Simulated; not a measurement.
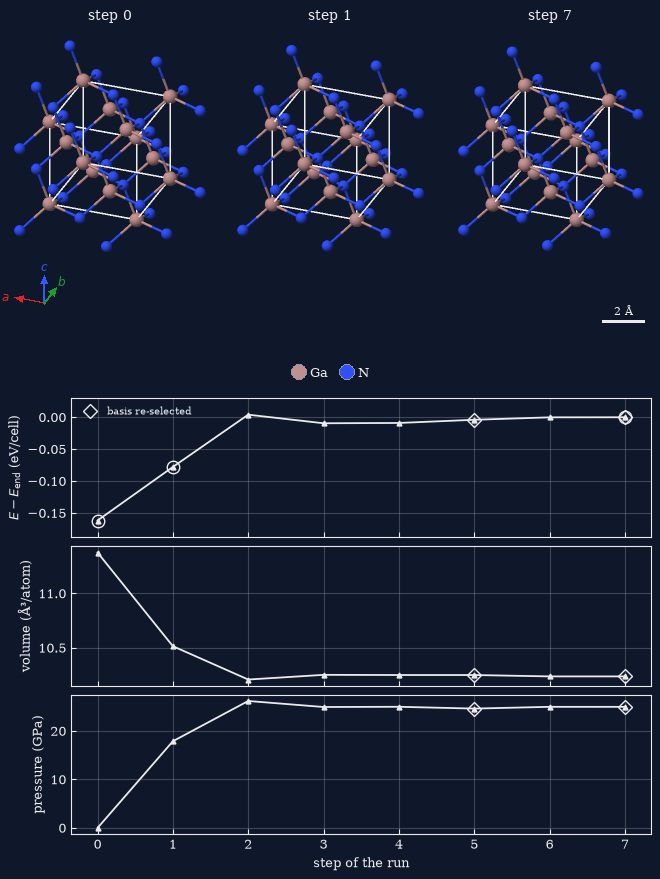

Frames of a relaxation of solid GaN (set up in F-43m), marked on the history of the run. The picture is a ball-and-stick view of the conventional cell (4 times the calculation's cell), seen from a free direction. Lengths and directions refer to the drawn axes.

Case: relaxed at 25 GPa.

Computed with DFT PBEsol, scalar-relativistic, plane waves, PAW. Settings: plane-wave cutoff 420 eV; k-point mesh 10 × 10 × 10; occupations fixed; target pressure 25 GPa; no spin polarisation; cell and atoms relaxed; force threshold 0.001 eV/Å; at most 60 steps.

**What happens along the run?**

The atoms keep their places relative to the cell (all moves are under 0.005 Å). Cell: a = b = c 4.498 → 4.343 Å (−3.5 %). Volume −10.0 %. Among the contacts that change: Ga–N 1.948 → 1.880 Å. The space group stays F-43m (No. 216). After 5 accepted moves (7 points after the start) the energy has risen by 0.162 eV per cell of the calculation. With the target pressure of 25 GPa, the enthalpy E + pV changes by −0.194 eV per cell of the calculation. All forces vanish by symmetry, so only the cell relaxes. Pressure: −0.01 GPa at the start and 24.99 GPa at the end. The SCF was repeated twice at an unchanged geometry on a basis and grid sized afresh for the cell, which shifted the energy by 5.0 meV per cell of the calculation at most. The run took 23 s on 1 thread of Intel(R) Xeon(R) Platinum 8488C (Sapphire Rapids) (shared host), peak memory 0.37 GiB. Energy changes below include the shifts from bases selected anew. From step 0 to 1: volume −7.6 %, energy +83.9 meV per cell of the calculation. From step 1 to 7: volume −2.6 %, energy +77.7 meV per cell of the calculation.

| step | E − E(0), meV/atom | pressure, GPa | volume, Å³/atom | note |
| --- | --- | --- | --- | --- |
| 0 | 0.00 | -0.01 | 11.376 |  |
| 1 | 41.93 | 17.89 | 10.515 |  |
| 2 | 82.83 | 26.20 | 10.209 |  |
| 3 | 76.11 | 24.95 | 10.252 |  |
| 4 | 76.35 | 25.00 | 10.250 |  |
| 5 | 78.83 | 24.63 | 10.250 | same geometry, new basis |
| 6 | 80.75 | 24.99 | 10.237 |  |
| 7 | 80.80 | 24.99 | 10.237 | same geometry, new basis |
